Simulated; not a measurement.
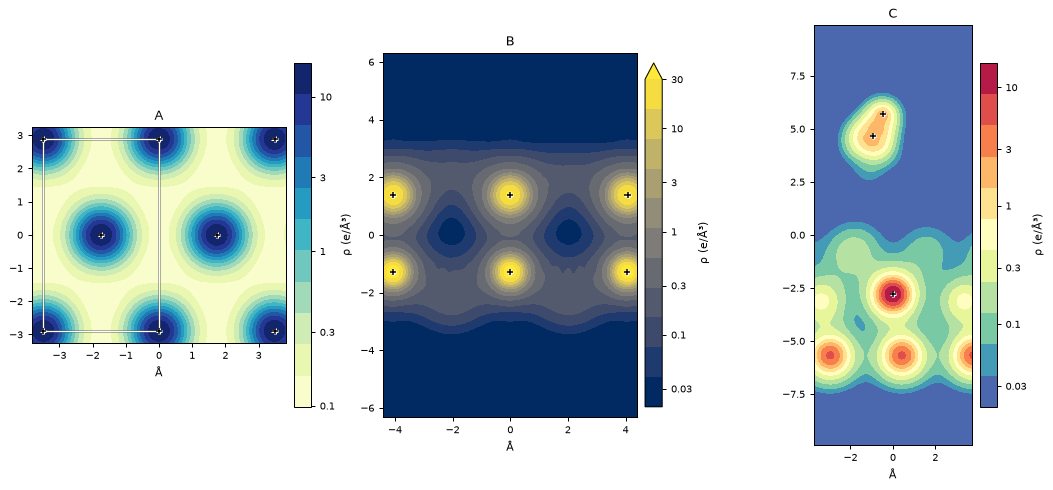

The valence electron density of 3 systems, each on a plane through atoms (crosses mark nuclei in the plane).

Theory: DFT PBE, scalar-relativistic, plane waves, PAW.

System 1: GaAs (slab), the (010) plane of the calculation cell, a cut from vacuum to vacuum. Not relaxed (largest force component 0.5 eV/Å).

System 2: Sn, the (101) plane of the conventional cell. Space group I4/mmm.

```
Sn
1.0
     3.48108    0.00000    0.00000
     0.00000    3.48108    0.00000
     0.00000    0.00000    4.61865
Sn
2
Direct
  0.00000 0.00000 0.00000
  0.50000 0.50000 0.50000
```

System 3: Sn$_{12}$H$_{4}$C$_{2}$O (slab), the (010) plane of the calculation cell, a cut from vacuum to vacuum. 

```
Sn C O H
1.0
     6.75039    0.00000    0.00000
    -0.43019    6.73667    0.00000
     0.00000    0.00000   25.50839
Sn C O H
12 2 1 4
Cartesian
  1.3650 5.0525 7.9999
  1.5800 1.6842 7.9999
  4.7401 5.0525 7.9999
  4.9552 1.6842 7.9999
  4.3204 3.5737 10.5697
  3.4638 0.1040 10.0462
  0.9442 4.5626 10.8814
  0.1304 1.1413 10.5656
  6.1450 2.9241 12.9863
  5.5429 6.0630 12.7562
  2.5678 2.5124 12.7460
  2.4907 6.2183 12.9162
  0.1835 3.3803 17.4727
  0.0127 4.5826 18.3518
  6.1628 5.5931 18.0446
  6.5464 2.4839 17.9832
  1.2582 3.1957 17.3164
  6.4326 3.5154 16.5075
  0.4861 4.4986 19.3650
```

Which map belongs to which system?

Answer. Panel A is system 2, Sn: the plane holds Sn. Sn–Sn (3.38 Å): ρ is about 0.14 e/Å³ halfway. Panel B is system 1, GaAs: the plane holds Ga and As. Ga–As (2.67 Å): ρ at the midpoint is about 0.35 e/Å³, with its minimum of 0.26 e/Å³ about 1.2 Å from Ga. Panel C is system 3, Sn$_{12}$H$_{4}$C$_{2}$O: the plane holds Sn, C and H. C–H (1.12 Å): ρ at the midpoint is about 1.9 e/Å³.

Wall-clock times: PBE single point (16 atoms), 11 s on 4 threads of Intel Xeon Platinum 8488C (Sapphire Rapids); PBE cell relaxation, 95 s on one thread of Arm Neoverse V2; PBE relaxation (19 atoms), 5.3 min on 4 threads of AMD EPYC 9R45 (Zen 5). Launch command of the longest: `dft run input.yaml --threads 4 --pin off --max-ram 10240MiB --backend cpu --events-out ev --progress --plain --runs-dir out`. This isn't a like-for-like benchmark. The hosts were shared, and the program was a development build.
